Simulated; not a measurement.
Geometry relaxation of Al6N (part 3 of 3)

The same run, continued: Al6N (slab, 14 atoms in the cell); DFT PBE, scalar-relativistic, plane waves, PAW, PAW set soft_1, no spin polarisation; cutoff 420 eV, 6×6×1 k-mesh, Gaussian smearing of 0.1 eV. The structure derives from an entry of the Crystallography Open Database. The input holds or restrains some coordinates.

Geometry of the input (Å; fractional positions):
```
5.7135  0.0000  0.0000
-2.8568  4.9481  0.0000
0.0000  0.0000  21.2014
Al 0.3333  0.1667  0.1887
Al 0.3333  0.6667  0.1887
Al 0.8333  0.1667  0.1887
Al 0.8333  0.6667  0.1887
Al 0.1667  0.3333  0.2972
Al 0.1667  0.8333  0.2972
Al 0.6667  0.3333  0.2972
Al 0.6667  0.8333  0.2972
Al 0.0000  0.0000  0.4057
Al -0.0000  0.5000  0.4057
Al 0.5000  0.0000  0.4057
Al 0.5000  0.5000  0.4057
N  -0.0000  0.0833  0.5415
N  -0.0000  0.0833  0.5934
```

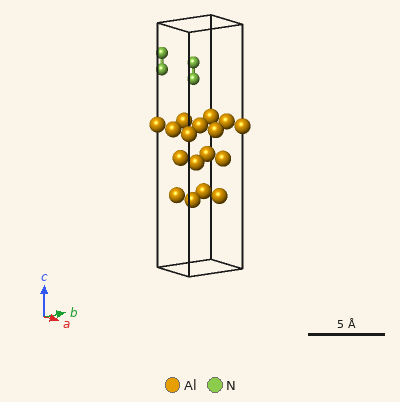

**Figure 1.** The geometry at step 5 of the log (ball-and-stick view of the cell of the calculation, with the vacuum cut short, seen slightly off an axis).

Log, continued
```
--- Forces (eV/Å), atoms counted from 1 ---
  atom   1  Al    -0.00158783    -0.00032865     0.00256821
  atom   2  Al     0.00007005    -0.00013873     0.00371680
  atom   3  Al     0.00184295    -0.00071589     0.00237052
  atom   4  Al    -0.00026774     0.00112320     0.00263791
  atom   5  Al    -0.00034094    -0.00317335    -0.00218413
  atom   6  Al    -0.00269316     0.00138320     0.00057392
  atom   7  Al     0.00040055    -0.00034461    -0.00027546
  atom   8  Al     0.00260660     0.00174784    -0.00083611
  atom   9  Al    -0.00104252     0.00158812    -0.00092515
  atom  10  Al    -0.00028522    -0.00251240    -0.00273443
  atom  11  Al     0.00118625     0.00260656    -0.00253313
  atom  12  Al    -0.00023353    -0.00099289    -0.00254301
  atom  13  N      0.00048692    -0.00027975     0.00007612
  atom  14  N     -0.00014241     0.00003744     0.00010090
  max |Σ_I F_I| component: 1.30e-5 eV/Å
--- Band table (eV; the first three rows and the last of 20) ---
  k-point 0: bands = ["-23.9790", "-10.1662", "-9.3355", "-8.4595", "-7.4080", "-7.4079", "-6.1016", "-5.7504", "-4.2938", "-4.2935", "-4.2931", "-4.2623", "-4.2620", "-4.2618", "-2.8829", "-2.8826", "-2.8821", "-2.6492", "-2.3381", "-2.3376", "-2.3369", "0.0111", "0.0114", "0.0146", "0.2463", "0.2466", "0.2484", "0.9194", "2.1967", "2.1977", "2.9907", "2.9921", "2.9989", "3.0385", "3.0462", "3.0533", "3.3321"]
  k-point 1: bands = ["-23.9790", "-9.9991", "-9.3347", "-8.2937", "-7.4120", "-7.4088", "-6.0960", "-6.0457", "-5.5884", "-5.0775", "-5.0774", "-4.3818", "-3.4404", "-3.4401", "-3.1758", "-3.1757", "-2.4922", "-2.3353", "-1.5850", "-1.5189", "-1.5186", "-0.5959", "-0.5938", "-0.4392", "1.0712", "1.1832", "1.1850", "1.2782", "2.1405", "2.1469", "2.1985", "2.2729", "2.3193", "3.4751", "3.8762", "4.0244", "4.0297"]
  k-point 2: bands = ["-23.9789", "-9.4991", "-9.3329", "-7.7975", "-7.5153", "-7.4200", "-7.4107", "-6.0865", "-5.8295", "-5.5606", "-5.5604", "-5.0976", "-3.9027", "-3.9023", "-3.1615", "-2.0220", "-1.8702", "-1.8699", "-1.1233", "-1.1223", "-0.2443", "0.0153", "0.0160", "0.3070", "1.5157", "1.5852", "1.5956", "1.8353", "2.0554", "2.0815", "2.1470", "2.2288", "2.7648", "2.7660", "3.5492", "3.8340", "3.8375"]
  k-point 19: bands = ["-23.9789", "-9.3328", "-8.6691", "-8.6683", "-7.4241", "-7.4117", "-6.9746", "-6.9744", "-6.0801", "-5.7222", "-5.7219", "-4.2851", "-4.2793", "-4.0599", "-4.0595", "-1.5030", "-1.5017", "-1.2480", "-1.2352", "-0.0951", "-0.0950", "0.1794", "0.1802", "1.3354", "1.3375", "1.6955", "1.7131", "1.9550", "2.0401", "2.0441", "2.1449", "2.2076", "2.2639", "3.0648", "3.0724", "4.2816", "4.2824"]
--- Relaxed structure (9 steps of the walk, 9 accepted, 0 SCFs on fresh bases) ---
  F+E_penalty+E_count = -7215.25345273 eV   max|allowed force component| = 1.009e-4 eV/Å
  atoms:
    - { symbol: Al, position: [0.3333333333, 0.16666666669999997, 0.18866698019999997] }
    - { symbol: Al, position: [0.3333333333, 0.6666666666999999, 0.18866698019999997] }
    - { symbol: Al, position: [0.8333333332999999, 0.16666666669999997, 0.18866698019999997] }
    - { symbol: Al, position: [0.8333333333000001, 0.6666666666999999, 0.18866698019999997] }
    - { symbol: Al, position: [0.16666666669999997, 0.3333333332999999, 0.29718444669999994] }
    - { symbol: Al, position: [0.16666666669999997, 0.8333333333, 0.29718444669999994] }
    - { symbol: Al, position: [0.6666666666999999, 0.3333333332999999, 0.29718444669999994] }
    - { symbol: Al, position: [0.6666666666999999, 0.8333333333, 0.29718444669999994] }
    - { symbol: Al, position: [0.0, 0.0, 0.4056990124] }
    - { symbol: Al, position: [-2.7755575615628914e-17, 0.5, 0.4056990124] }
    - { symbol: Al, position: [0.5, 0.0, 0.4056990124] }
    - { symbol: Al, position: [0.5, 0.5, 0.4056990124] }
    - { symbol: N, position: [-6.938893903907228e-18, 0.08333333329999999, 0.5982610859187737] }
    - { symbol: N, position: [-6.938893903907228e-18, 0.08333333329999999, 0.6502517909613709] }
```

Trajectory as extended XYZ (Å, eV, eV/Å), 9 frames, from step=1 to step=9
```
14
Lattice="5.7135 0.0000 0.0000 -2.8568 4.9481 0.0000 0.0000 0.0000 21.2014" Properties=species:S:1:pos:R:3:forces:R:3 step=1 energy=-7215.15902
Al    1.4284    0.8247    4.0000   -0.0083  -0.0014  -0.0148
Al    0.0000    3.2987    4.0000   -0.0007   0.0046   0.0013
Al    4.2851    0.8247    4.0000    0.0134  -0.0070  -0.0160
Al    2.8568    3.2987    4.0000   -0.0034   0.0023  -0.0142
Al    0.0000    1.6494    6.3007   -0.0019  -0.0212  -0.0230
Al   -1.4284    4.1234    6.3007   -0.0173   0.0049   0.0002
Al    2.8568    1.6494    6.3007    0.0018  -0.0020  -0.0054
Al    1.4284    4.1234    6.3007    0.0169   0.0068  -0.0132
Al    0.0000    0.0000    8.6014   -0.0002   0.0005  -0.0951
Al   -1.4284    2.4740    8.6014   -0.0157  -0.0032  -0.0317
Al    2.8568    0.0000    8.6014    0.0002   0.0300  -0.0176
Al    1.4284    2.4740    8.6014    0.0007   0.0005  -0.0162
N    -0.2381    0.4123   11.4814    0.0170  -0.0133  -0.4115
N    -0.2381    0.4123   12.5814   -0.0026  -0.0017   0.6574
14
Lattice="5.7135 0.0000 0.0000 -2.8568 4.9481 0.0000 0.0000 0.0000 21.2014" Properties=species:S:1:pos:R:3:forces:R:3 step=2 energy=-7215.19910
Al    1.4284    0.8247    4.0000   -0.0073  -0.0012  -0.0081
Al    0.0000    3.2987    4.0000   -0.0002   0.0022   0.0024
Al    4.2851    0.8247    4.0000    0.0105  -0.0050  -0.0092
Al    2.8568    3.2987    4.0000   -0.0023   0.0031  -0.0075
Al    0.0000    1.6494    6.3007   -0.0015  -0.0172  -0.0172
Al   -1.4284    4.1234    6.3007   -0.0145   0.0053   0.0011
Al    2.8568    1.6494    6.3007    0.0017  -0.0018  -0.0035
Al    1.4284    4.1234    6.3007    0.0140   0.0068  -0.0091
Al    0.0000    0.0000    8.6014   -0.0007   0.0008  -0.0733
Al   -1.4284    2.4740    8.6014   -0.0090  -0.0057  -0.0197
Al    2.8568    0.0000    8.6014    0.0021   0.0206  -0.0105
Al    1.4284    2.4740    8.6014   -0.0001  -0.0011  -0.0098
N    -0.2381    0.4123   11.6720    0.0087  -0.0051   0.2316
N    -0.2381    0.4123   12.7762   -0.0013  -0.0015  -0.0671
14
Lattice="5.7135 0.0000 0.0000 -2.8568 4.9481 0.0000 0.0000 0.0000 21.2014" Properties=species:S:1:pos:R:3:forces:R:3 step=3 energy=-7215.22483
Al    1.4284    0.8247    4.0000   -0.0058  -0.0010  -0.0038
Al    0.0000    3.2987    4.0000    0.0000   0.0009   0.0030
Al    4.2851    0.8247    4.0000    0.0078  -0.0035  -0.0046
Al    2.8568    3.2987    4.0000   -0.0016   0.0030  -0.0033
Al    0.0000    1.6494    6.3007   -0.0012  -0.0131  -0.0122
Al   -1.4284    4.1234    6.3007   -0.0111   0.0046   0.0012
Al    2.8568    1.6494    6.3007    0.0014  -0.0014  -0.0021
Al    1.4284    4.1234    6.3007    0.0107   0.0058  -0.0061
Al    0.0000    0.0000    8.6014   -0.0012   0.0015  -0.0491
Al   -1.4284    2.4740    8.6014   -0.0051  -0.0059  -0.0123
Al    2.8568    0.0000    8.6014    0.0025   0.0138  -0.0067
Al    1.4284    2.4740    8.6014   -0.0003  -0.0017  -0.0063
N    -0.2381    0.4123   11.8668    0.0047  -0.0023   0.1034
N    -0.2381    0.4123   12.9700   -0.0008  -0.0008  -0.0011
14
Lattice="5.7135 0.0000 0.0000 -2.8568 4.9481 0.0000 0.0000 0.0000 21.2014" Properties=species:S:1:pos:R:3:forces:R:3 step=4 energy=-7215.24014
Al    1.4284    0.8247    4.0000   -0.0044  -0.0008  -0.0010
Al    0.0000    3.2987    4.0000    0.0001   0.0003   0.0034
Al    4.2851    0.8247    4.0000    0.0057  -0.0024  -0.0017
Al    2.8568    3.2987    4.0000   -0.0010   0.0026  -0.0007
Al    0.0000    1.6494    6.3007   -0.0009  -0.0096  -0.0083
Al   -1.4284    4.1234    6.3007   -0.0082   0.0037   0.0012
Al    2.8568    1.6494    6.3007    0.0011  -0.0010  -0.0012
Al    1.4284    4.1234    6.3007    0.0079   0.0046  -0.0038
Al    0.0000    0.0000    8.6014   -0.0014   0.0019  -0.0292
Al   -1.4284    2.4740    8.6014   -0.0028  -0.0052  -0.0078
Al    2.8568    0.0000    8.6014    0.0023   0.0092  -0.0045
Al    1.4284    2.4740    8.6014   -0.0004  -0.0017  -0.0043
N    -0.2381    0.4123   12.0617    0.0026  -0.0011  -0.0036
N    -0.2381    0.4123   13.1640   -0.0005  -0.0004   0.0615
14
Lattice="5.7135 0.0000 0.0000 -2.8568 4.9481 0.0000 0.0000 0.0000 21.2014" Properties=species:S:1:pos:R:3:forces:R:3 step=5 energy=-7215.24842
Al    1.4284    0.8247    4.0000   -0.0033  -0.0006   0.0007
Al    0.0000    3.2987    4.0000    0.0001   0.0000   0.0036
Al    4.2851    0.8247    4.0000    0.0040  -0.0016   0.0003
Al    2.8568    3.2987    4.0000   -0.0007   0.0021   0.0009
Al    0.0000    1.6494    6.3007   -0.0007  -0.0069  -0.0055
Al   -1.4284    4.1234    6.3007   -0.0059   0.0028   0.0010
Al    2.8568    1.6494    6.3007    0.0008  -0.0008  -0.0007
Al    1.4284    4.1234    6.3007    0.0057   0.0035  -0.0024
Al    0.0000    0.0000    8.6014   -0.0014   0.0020  -0.0152
Al   -1.4284    2.4740    8.6014   -0.0015  -0.0043  -0.0051
Al    2.8568    0.0000    8.6014    0.0020   0.0062  -0.0033
Al    1.4284    2.4740    8.6014   -0.0003  -0.0016  -0.0033
N    -0.2381    0.4123   12.2566    0.0015  -0.0007  -0.0064
N    -0.2381    0.4123   13.3589   -0.0003  -0.0001   0.0352
14
Lattice="5.7135 0.0000 0.0000 -2.8568 4.9481 0.0000 0.0000 0.0000 21.2014" Properties=species:S:1:pos:R:3:forces:R:3 step=6 energy=-7215.25222
Al    1.4284    0.8247    4.0000   -0.0024  -0.0005   0.0018
Al    0.0000    3.2987    4.0000    0.0001  -0.0001   0.0037
Al    4.2851    0.8247    4.0000    0.0029  -0.0011   0.0015
Al    2.8568    3.2987    4.0000   -0.0004   0.0016   0.0019
Al    0.0000    1.6494    6.3007   -0.0005  -0.0049  -0.0037
Al   -1.4284    4.1234    6.3007   -0.0042   0.0021   0.0008
Al    2.8568    1.6494    6.3007    0.0006  -0.0005  -0.0005
Al    1.4284    4.1234    6.3007    0.0040   0.0026  -0.0015
Al    0.0000    0.0000    8.6014   -0.0013   0.0019  -0.0066
Al   -1.4284    2.4740    8.6014   -0.0007  -0.0034  -0.0036
Al    2.8568    0.0000    8.6014    0.0016   0.0042  -0.0028
Al    1.4284    2.4740    8.6014   -0.0003  -0.0013  -0.0028
N    -0.2381    0.4123   12.4496    0.0009  -0.0004  -0.0016
N    -0.2381    0.4123   13.5519   -0.0002   0.0000   0.0134
14
Lattice="5.7135 0.0000 0.0000 -2.8568 4.9481 0.0000 0.0000 0.0000 21.2014" Properties=species:S:1:pos:R:3:forces:R:3 step=7 energy=-7215.25324
Al    1.4284    0.8247    4.0000   -0.0019  -0.0004   0.0023
Al    0.0000    3.2987    4.0000    0.0001  -0.0001   0.0037
Al    4.2851    0.8247    4.0000    0.0022  -0.0009   0.0020
Al    2.8568    3.2987    4.0000   -0.0003   0.0013   0.0024
Al    0.0000    1.6494    6.3007   -0.0004  -0.0038  -0.0027
Al   -1.4284    4.1234    6.3007   -0.0033   0.0016   0.0007
Al    2.8568    1.6494    6.3007    0.0005  -0.0004  -0.0003
Al    1.4284    4.1234    6.3007    0.0031   0.0021  -0.0011
Al    0.0000    0.0000    8.6014   -0.0011   0.0017  -0.0029
Al   -1.4284    2.4740    8.6014   -0.0004  -0.0029  -0.0030
Al    2.8568    0.0000    8.6014    0.0014   0.0032  -0.0026
Al    1.4284    2.4740    8.6014   -0.0003  -0.0011  -0.0026
N    -0.2381    0.4123   12.5830    0.0006  -0.0003   0.0004
N    -0.2381    0.4123   13.6853   -0.0002   0.0000   0.0038
14
Lattice="5.7135 0.0000 0.0000 -2.8568 4.9481 0.0000 0.0000 0.0000 21.2014" Properties=species:S:1:pos:R:3:forces:R:3 step=8 energy=-7215.25343
Al    1.4284    0.8247    4.0000   -0.0017  -0.0003   0.0025
Al    0.0000    3.2987    4.0000    0.0001  -0.0001   0.0037
Al    4.2851    0.8247    4.0000    0.0019  -0.0008   0.0023
Al    2.8568    3.2987    4.0000   -0.0003   0.0012   0.0026
Al    0.0000    1.6494    6.3007   -0.0004  -0.0033  -0.0023
Al   -1.4284    4.1234    6.3007   -0.0028   0.0015   0.0006
Al    2.8568    1.6494    6.3007    0.0004  -0.0004  -0.0003
Al    1.4284    4.1234    6.3007    0.0027   0.0018  -0.0009
Al    0.0000    0.0000    8.6014   -0.0011   0.0016  -0.0014
Al   -1.4284    2.4740    8.6014   -0.0003  -0.0026  -0.0028
Al    2.8568    0.0000    8.6014    0.0012   0.0028  -0.0026
Al    1.4284    2.4740    8.6014   -0.0002  -0.0010  -0.0026
N    -0.2381    0.4123   12.6566    0.0005  -0.0003  -0.0004
N    -0.2381    0.4123   13.7588   -0.0001   0.0000   0.0015
14
Lattice="5.7135 0.0000 0.0000 -2.8568 4.9481 0.0000 0.0000 0.0000 21.2014" Properties=species:S:1:pos:R:3:forces:R:3 step=9 energy=-7215.25345
Al    1.4284    0.8247    4.0000   -0.0016  -0.0003   0.0026
Al    0.0000    3.2987    4.0000    0.0001  -0.0001   0.0037
Al    4.2851    0.8247    4.0000    0.0018  -0.0007   0.0024
Al    2.8568    3.2987    4.0000   -0.0003   0.0011   0.0026
Al    0.0000    1.6494    6.3007   -0.0003  -0.0032  -0.0022
Al   -1.4284    4.1234    6.3007   -0.0027   0.0014   0.0006
Al    2.8568    1.6494    6.3007    0.0004  -0.0003  -0.0003
Al    1.4284    4.1234    6.3007    0.0026   0.0017  -0.0008
Al    0.0000    0.0000    8.6014   -0.0010   0.0016  -0.0009
Al   -1.4284    2.4740    8.6014   -0.0003  -0.0025  -0.0027
Al    2.8568    0.0000    8.6014    0.0012   0.0026  -0.0025
Al    1.4284    2.4740    8.6014   -0.0002  -0.0010  -0.0025
N    -0.2381    0.4123   12.6840    0.0005  -0.0003   0.0001
N    -0.2381    0.4123   13.7862   -0.0001   0.0000   0.0001
```

Key numbers

| quantity | value |
| --- | --- |
| outcome | converged under the restraints of the input |
| electrons treated | 46 |
| free energy | −7215.2535 eV |
| work function, top face | 3.93 eV |
| work function, bottom face | 3.91 eV |
| Fermi energy | 0.399 eV |
| gap on the k-point mesh | none (metallic) |
| final volume | 599.38 Å³ |
| work function (upper face) | 3.93 eV |
| largest force (length of the vector) at the end, held atoms and coordinates included | 0.004 eV/Å |
| hardware | 1 thread of Intel Xeon (Granite Rapids), 32 GiB of memory available, shared host |
| wall time | 3.1 min |
| peak memory | 0.86 GiB |

Notes

Warnings of the run: the exchange-correlation potential is rough where the density is thin.
